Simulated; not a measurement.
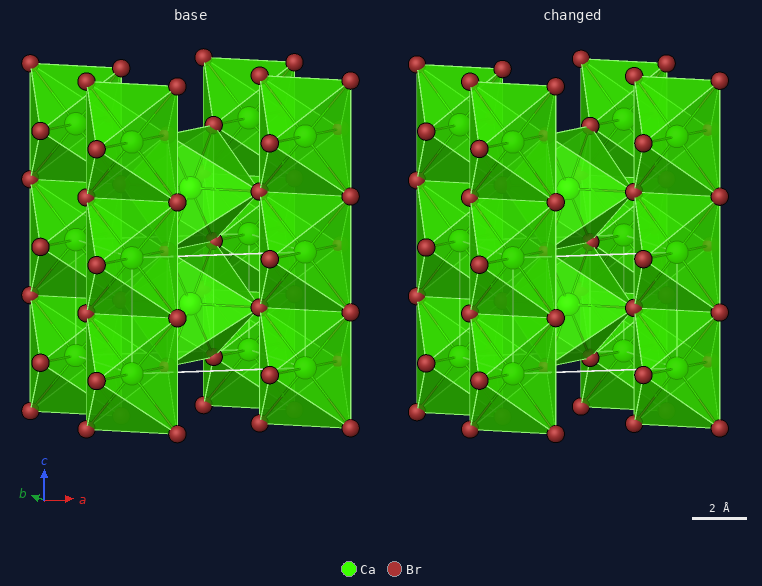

Left: a crystal of CaBr2 (built on the database structure type) at its r2SCAN-relaxed geometry. Right: the same structure after one change, at the same scale. Style: polyhedral. Shown: the cell of the calculation, repeated 1 × 1 × 2 with one cell outlined, slightly off an axis.

The calculation used DFT, r2SCAN, plane waves, PAW. (plane-wave cutoff 500 eV; k-point mesh 4 × 4 × 6; occupations fixed; no spin polarisation)

**What distinguishes the right structure from the left one?**

The cell is strained by 0.0 % along c and −5.3 % across it (volume −10.3 %). The atoms were relaxed with r2SCAN under that strain, and this is a single point on that geometry.

**How do the computed properties respond?**

Near-neighbour distances before and after: Br–Ca 2.900 → 2.763 to 2.825 Å. The space group stays P4_2/mnm (No. 136). Energy change: +43.8 meV per atom. Pressure: 0.0 GPa before, 4.1 GPa after. The principal stresses (compression positive) are 3.2 GPa along c and 4.5 GPa across it. The forces stay under 0.01 eV/Å. The band gap: 5.00 eV before, 5.02 eV after.

Time and hardware: of two timed runs behind this (r2SCAN single point; inputs of 6 atoms), the shorter needed 5.6 s of wall time and the longer 6.7 s, on 4 threads of Arm Neoverse V1. The hosts were shared, and the program was a development build.
